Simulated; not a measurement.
## Geometry relaxation of In₁₆PSe₁₅ (part 3 of 3)

In₁₆PSe₁₅ (defect cell, 32 atoms in the cell); DFT PBE, scalar-relativistic, plane waves, PAW, spin-polarised; cutoff 420 eV, 3×3×1 k-mesh, Gaussian smearing of 0.05 eV, collinear spins. The structure derives from a Materials Project entry.

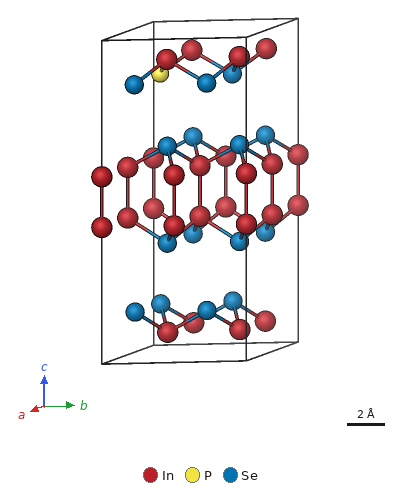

Fig. 1: The geometry at step 3 of the log (ball-and-stick view of the cell of the calculation, seen slightly off an axis).

Output, continued:
```
--- Relaxed structure (4 steps of the walk, 4 accepted, 0 SCFs on fresh bases) ---
  F+E_penalty+E_count = -172372.31776841 eV   max|allowed force component| = 9.699e-3 eV/Å
  atoms:
    - { symbol: In, position: [-0.00011129404958778162, 0.0002699329325214863, 0.5799231195730485] }
    - { symbol: In, position: [-8.684468937930623e-5, 0.500254823665954, 0.5803982905166292] }
    - { symbol: In, position: [0.4999249585260752, 0.0002785459639273113, 0.5799493510460372] }
    - { symbol: In, position: [0.4998913797781269, 0.500259428984708, 0.5799355629233073] }
    - { symbol: In, position: [-9.65732041490624e-5, -8.39558386163436e-5, 0.423524893641392] }
    - { symbol: In, position: [-1.3101055014036467e-5, 0.49995894288130266, 0.423724048041028] }
    - { symbol: In, position: [0.4999687386887699, -9.370691646998002e-5, 0.42355432898871875] }
    - { symbol: In, position: [0.49995930907561537, 0.4999984927776827, 0.42354104875108545] }
    - { symbol: In, position: [0.17091890487185957, 0.32884016612028166, 0.9177565818935033] }
    - { symbol: In, position: [0.17104503485482436, 0.8421778268336103, 0.917701162182432] }
    - { symbol: In, position: [0.657742603085477, 0.32908009101263447, 0.9175668066130507] }
    - { symbol: In, position: [0.6666346629207194, 0.8335961148780078, 0.92065347800977] }
    - { symbol: In, position: [0.16506494790284926, 0.3350403776916912, 0.07520139246338617] }
    - { symbol: In, position: [0.1652373818498381, 0.8308924913052557, 0.07521147300370898] }
    - { symbol: In, position: [0.6690602561424213, 0.33504879592285153, 0.07508663099304329] }
    - { symbol: In, position: [0.6664206433341648, 0.8335965048650329, 0.0769609986089853] }
    - { symbol: P, position: [0.33314524021353564, 0.1666387255882795, 0.8573670327477616] }
    - { symbol: Se, position: [0.3329774359760177, 0.6665254309691349, 0.850414849083232] }
    - { symbol: Se, position: [0.8334245906469201, 0.16711763851383513, 0.8503369941378123] }
    - { symbol: Se, position: [0.8334776508707583, 0.6667987364917788, 0.8503784280481254] }
    - { symbol: Se, position: [0.33308444901802814, 0.16691324542493075, 0.14528818078402145] }
    - { symbol: Se, position: [0.3328078877281874, 0.6667418496647308, 0.14849926325217824] }
    - { symbol: Se, position: [0.833197234183024, 0.16735145837152282, 0.1483699430267631] }
    - { symbol: Se, position: [0.8333797349616971, 0.6667816708490841, 0.1483915370781619] }
    - { symbol: Se, position: [0.1669309087410598, 0.3332399414296417, 0.6515857029788672] }
    - { symbol: Se, position: [0.1669070831731712, 0.8343172580310569, 0.651578573334186] }
    - { symbol: Se, position: [0.6658748464170327, 0.33328690844845044, 0.6515885160273228] }
    - { symbol: Se, position: [0.6665692504861431, 0.8336016093109458, 0.6513108397627894] }
    - { symbol: Se, position: [0.16657216287205182, 0.33330765722761113, 0.35197921975865676] }
    - { symbol: Se, position: [0.1665905751816034, 0.833174202655415, 0.35198347571654126] }
    - { symbol: Se, position: [0.6667205489611208, 0.33330512461735445, 0.35201094916761155] }
    - { symbol: Se, position: [0.6666072691370375, 0.8332621612258536, 0.35184689974684386] }
--- Löwdin populations: 32 sites ---
  site symbol       q [e]    m [muB]
     0     In     12.7570     0.0026
     1     In     12.7576     0.0050
     2     In     12.7570     0.0026
     3     In     12.7570     0.0026
     4     In     12.7564     0.0026
     5     In     12.7559     0.0043
     6     In     12.7565     0.0026
     7     In     12.7565     0.0026
     8     In     12.7911     0.0071
     9     In     12.7911     0.0073
    10     In     12.7909     0.0073
    11     In     12.7486     0.0011
    12     In     12.7558     0.0398
    13     In     12.7558     0.0401
    14     In     12.7559     0.0402
    15     In     12.7589    -0.0028
    16      P      5.1977     0.3884
    17     Se     16.1907     0.0260
    18     Se     16.1903     0.0259
    19     Se     16.1905     0.0261
    20     Se     16.1825     0.0839
    21     Se     16.1901     0.0577
    22     Se     16.1905     0.0579
    23     Se     16.1903     0.0580
    24     Se     16.1721     0.0112
    25     Se     16.1721     0.0112
    26     Se     16.1721     0.0112
    27     Se     16.1732     0.0082
    28     Se     16.1787     0.0100
    29     Se     16.1787     0.0100
    30     Se     16.1787     0.0100
    31     Se     16.1782     0.0096
  spilling = 0.001924 (of n_electrons = 453.000000)
settings of this run that can trade accuracy for cost: output.eigenvalues: false. Do not mix this run's numbers with those of runs without the same settings; the input reference describes each key
```

Trajectory as extended XYZ (Å, eV, eV/Å), 4 frames, from step=1 to step=4:
```
32
Lattice="8.0947 0.0000 0.0000 -4.0473 7.0102 0.0000 0.0000 0.0000 18.0521" Properties=species:S:1:pos:R:3:forces:R:3 step=1 energy=-172372.00264
In    0.0000    0.0000   10.4232   -0.0011  -0.0013  -0.0586
In   -2.0237    3.5051   10.4232   -0.0018  -0.0003  -0.0511
In    4.0473    0.0000   10.4232    0.0014   0.0004  -0.0595
In    2.0237    3.5051   10.4232    0.0014   0.0012  -0.0594
In    0.0000    0.0000    7.6289   -0.0007  -0.0002   0.0838
In   -2.0237    3.5051    7.6289    0.0007   0.0001   0.0703
In    4.0473    0.0000    7.6289    0.0007  -0.0008   0.0851
In    2.0237    3.5051    7.6289   -0.0004   0.0009   0.0846
In   -0.0027    2.3452   16.6742    0.5079  -0.3916  -0.6934
In   -1.9931    5.8389   16.6811   -0.2100   0.7862  -0.8421
In    4.0351    2.3624   16.6575   -0.6893  -0.5734  -0.7449
In    2.0237    5.8418   16.6550    0.0287   0.0360  -0.0983
In    0.0000    2.3367    1.3970   -0.0403   0.0291   0.0363
In   -2.0237    5.8418    1.3970    0.0013  -0.0446   0.0736
In    4.0473    2.3367    1.3970    0.0296   0.0123  -0.0518
In    2.0237    5.8418    1.3970   -0.0050  -0.0042  -0.1411
P     1.9602    1.1709   15.4160    0.3626  -0.0380   1.2433
Se    0.0000    4.6735   15.3984   -0.0320  -0.0189  -0.0257
Se    6.0710    1.1684   15.3984   -0.0992   0.1123   0.0791
Se    4.0473    4.6735   15.3984    0.1417   0.0876   0.0268
Se    2.0237    1.1684    2.6537   -0.0082  -0.0056   0.2002
Se    0.0000    4.6735    2.6537    0.0202   0.0097   0.3028
Se    6.0710    1.1684    2.6537   -0.0004  -0.0195   0.2876
Se    4.0473    4.6735    2.6537   -0.0088   0.0226   0.2913
Se    0.0000    2.3367   11.6800    0.0187  -0.0108   0.2313
Se   -2.0237    5.8418   11.6800   -0.0005   0.0202   0.2295
Se    4.0473    2.3367   11.6800   -0.0168  -0.0092   0.2283
Se    2.0237    5.8418   11.6800   -0.0001  -0.0002   0.2165
Se    0.0000    2.3367    6.3721    0.0000  -0.0005  -0.2346
Se   -2.0237    5.8418    6.3721   -0.0005   0.0004  -0.2345
Se    4.0473    2.3367    6.3721   -0.0003   0.0000  -0.2345
Se    2.0237    5.8418    6.3721    0.0004   0.0002  -0.2406
32
Lattice="8.0947 0.0000 0.0000 -4.0473 7.0102 0.0000 0.0000 0.0000 18.0521" Properties=species:S:1:pos:R:3:forces:R:3 step=2 energy=-172372.07129
In    0.0000   -0.0001   10.4470   -0.0021   0.0004   0.0663
In   -2.0236    3.5050   10.4542    0.0049   0.0007   0.0708
In    4.0474    0.0003   10.4468    0.0018  -0.0043   0.0691
In    2.0240    3.5050   10.4468   -0.0039   0.0030   0.0681
In   -0.0006   -0.0003    7.6128   -0.0002  -0.0005  -0.1084
In   -2.0235    3.5051    7.6120   -0.0017  -0.0005  -0.0892
In    4.0479   -0.0005    7.6130    0.0001   0.0014  -0.1131
In    2.0235    3.5058    7.6129    0.0015  -0.0004  -0.1118
In    0.0805    2.2804   16.5508   -0.4484   0.3336   0.5132
In   -2.0288    5.9637   16.5366    0.0547  -0.9450   0.7852
In    3.9253    2.2748   16.5226    1.1022   0.7193   0.9833
In    2.0282    5.8516   16.6108   -0.0581  -0.0604   0.1297
In   -0.0162    2.3482    1.4086   -0.0197  -0.0036  -0.0825
In   -2.0219    5.8261    1.4078   -0.0110  -0.0189  -0.1146
In    4.0555    2.3421    1.3866    0.0218   0.0319  -0.0407
In    2.0213    5.8403    1.3970    0.0156   0.0052   0.1587
P     2.0564    1.1667   15.5739   -0.8088   0.0158  -1.3018
Se   -0.0143    4.6752   15.3665    0.0848  -0.0419  -0.0333
Se    6.0457    1.1888   15.3757    0.1686  -0.0660  -0.1390
Se    4.0621    4.6725   15.3686   -0.0860   0.0326  -0.0933
Se    2.0223    1.1691    2.6989    0.0093   0.0127  -0.1680
Se    0.0075    4.6787    2.7500    0.0056   0.0035  -0.2144
Se    6.0648    1.1618    2.7372   -0.0111  -0.0014  -0.2050
Se    4.0412    4.6752    2.7378   -0.0186  -0.0180  -0.2094
Se    0.0054    2.3337   11.7626   -0.0132   0.0074  -0.1302
Se   -2.0236    5.8476   11.7621    0.0008  -0.0130  -0.1277
Se    4.0426    2.3341   11.7620    0.0106   0.0055  -0.1251
Se    2.0236    5.8417   11.7568    0.0001   0.0006  -0.1206
Se    0.0003    2.3365    6.2954    0.0031  -0.0009   0.1704
Se   -2.0238    5.8422    6.2956    0.0008   0.0030   0.1711
Se    4.0470    2.3366    6.2957   -0.0027  -0.0016   0.1715
Se    2.0237    5.8419    6.2933   -0.0008  -0.0003   0.1739
32
Lattice="8.0947 0.0000 0.0000 -4.0473 7.0102 0.0000 0.0000 0.0000 18.0521" Properties=species:S:1:pos:R:3:forces:R:3 step=3 energy=-172372.31333
In   -0.0007   -0.0002   10.4505   -0.0055  -0.0028   0.0076
In   -2.0241    3.5047   10.4538   -0.0030   0.0001   0.0193
In    4.0457   -0.0005   10.4524    0.0046   0.0012   0.0076
In    2.0219    3.5041   10.4515    0.0021   0.0057   0.0086
In   -0.0012    0.0017    7.6275    0.0029   0.0011   0.0017
In   -2.0246    3.5069    7.6267    0.0018   0.0001   0.0009
In    4.0465    0.0020    7.6292   -0.0025  -0.0008   0.0027
In    2.0227    3.5071    7.6285   -0.0015  -0.0032   0.0021
In    0.0747    2.2885   16.5825   -0.0576   0.0304  -0.0116
In   -2.0100    5.9033   16.5803   -0.0121  -0.0661  -0.0219
In    3.9879    2.2866   16.5802    0.0619   0.0429  -0.0030
In    2.0300    5.8301   16.6566    0.0008   0.0146  -0.0196
In   -0.0328    2.3599    1.3668    0.0200  -0.0040   0.0135
In   -2.0364    5.8349    1.3660    0.0124   0.0126   0.0291
In    4.0514    2.3645    1.3667   -0.0125  -0.0217   0.0170
In    2.0141    5.8577    1.4250   -0.0075  -0.0075  -0.0169
P     2.0320    1.1545   15.4782   -0.0135   0.0077  -0.0471
Se    0.0153    4.6623   15.3724   -0.0282   0.0009   0.0148
Se    6.0792    1.1549   15.3812   -0.0052   0.0162  -0.0029
Se    4.0516    4.6646   15.3829    0.0176  -0.0005  -0.0067
Se    2.0097    1.1825    2.6302    0.0098  -0.0094  -0.0004
Se   -0.0212    4.6816    2.6935    0.0247   0.0089   0.0109
Se    6.0562    1.1958    2.6971    0.0059  -0.0344   0.0049
Se    4.0462    4.6828    2.6985   -0.0164   0.0092   0.0043
Se    0.0014    2.3341   11.7452   -0.0003   0.0026  -0.0031
Se   -2.0255    5.8444   11.7450    0.0022  -0.0010  -0.0025
Se    4.0437    2.3356   11.7450    0.0011  -0.0016  -0.0046
Se    2.0230    5.8414   11.7414   -0.0007   0.0001  -0.0044
Se   -0.0001    2.3383    6.3354   -0.0022  -0.0001   0.0015
Se   -2.0241    5.8445    6.3358   -0.0013  -0.0023   0.0014
Se    4.0456    2.3379    6.3363    0.0017   0.0009   0.0000
Se    2.0222    5.8435    6.3361    0.0006   0.0001  -0.0042
32
Lattice="8.0947 0.0000 0.0000 -4.0473 7.0102 0.0000 0.0000 0.0000 18.0521" Properties=species:S:1:pos:R:3:forces:R:3 step=4 energy=-172372.31777
In   -0.0020    0.0019   10.4688   -0.0011  -0.0015  -0.0071
In   -2.0254    3.5069   10.4774    0.0002   0.0005  -0.0022
In    4.0456    0.0020   10.4693    0.0010  -0.0014  -0.0073
In    2.0217    3.5069   10.4690    0.0002   0.0023  -0.0077
In   -0.0004   -0.0006    7.6455    0.0002   0.0001  -0.0029
In   -2.0236    3.5048    7.6491   -0.0005  -0.0004  -0.0002
In    4.0475   -0.0007    7.6460   -0.0002   0.0006  -0.0036
In    2.0233    3.5051    7.6458    0.0006  -0.0007  -0.0036
In    0.0526    2.3052   16.5674    0.0055   0.0016   0.0016
In   -2.0240    5.9038   16.5664    0.0006   0.0061   0.0079
In    3.9923    2.3069   16.5640   -0.0063  -0.0020   0.0097
In    2.0223    5.8437   16.6197   -0.0009  -0.0030  -0.0059
In   -0.0199    2.3487    1.3575   -0.0028  -0.0005   0.0077
In   -2.0254    5.8247    1.3577   -0.0013  -0.0052   0.0026
In    4.0598    2.3488    1.3555    0.0062   0.0006   0.0071
In    2.0206    5.8437    1.3893    0.0018   0.0007  -0.0018
P     2.0223    1.1682   15.4772   -0.0018   0.0016  -0.0049
Se   -0.0023    4.6725   15.3517    0.0041   0.0004  -0.0071
Se    6.0699    1.1715   15.3503    0.0014  -0.0046  -0.0068
Se    4.0480    4.6744   15.3511   -0.0055   0.0018  -0.0078
Se    2.0207    1.1701    2.6228    0.0009   0.0033  -0.0092
Se   -0.0046    4.6740    2.6807    0.0064   0.0028  -0.0056
Se    6.0671    1.1732    2.6784   -0.0007  -0.0055  -0.0034
Se    4.0472    4.6743    2.6788   -0.0075   0.0018  -0.0041
Se    0.0025    2.3361   11.7625   -0.0020   0.0001   0.0086
Se   -2.0257    5.8487   11.7623    0.0010  -0.0031   0.0082
Se    4.0411    2.3364   11.7625    0.0031  -0.0005   0.0081
Se    2.0218    5.8437   11.7575    0.0010  -0.0008   0.0092
Se   -0.0007    2.3365    6.3540    0.0000   0.0009   0.0051
Se   -2.0236    5.8407    6.3540   -0.0009   0.0019   0.0054
Se    4.0479    2.3365    6.3545   -0.0018   0.0010   0.0047
Se    2.0235    5.8413    6.3516   -0.0009   0.0011   0.0051
```

Key numbers:

- outcome: converged
- electrons treated: 453
- free energy: −172372.3178 eV
- Fermi energy: 5.941 eV
- net moment of the cell: 0.98 μB
- integrated absolute moment: 1.08 μB
- final volume: 1024.36 Å³
- largest force (length of the vector) at the end: 0.012 eV/Å
- wall time: 7.9 min (CPU time 31 min)
- peak memory: 5.6 GiB

Hardware: 4 threads of Arm Neoverse V2. The host was shared with other jobs. The program was a development build.
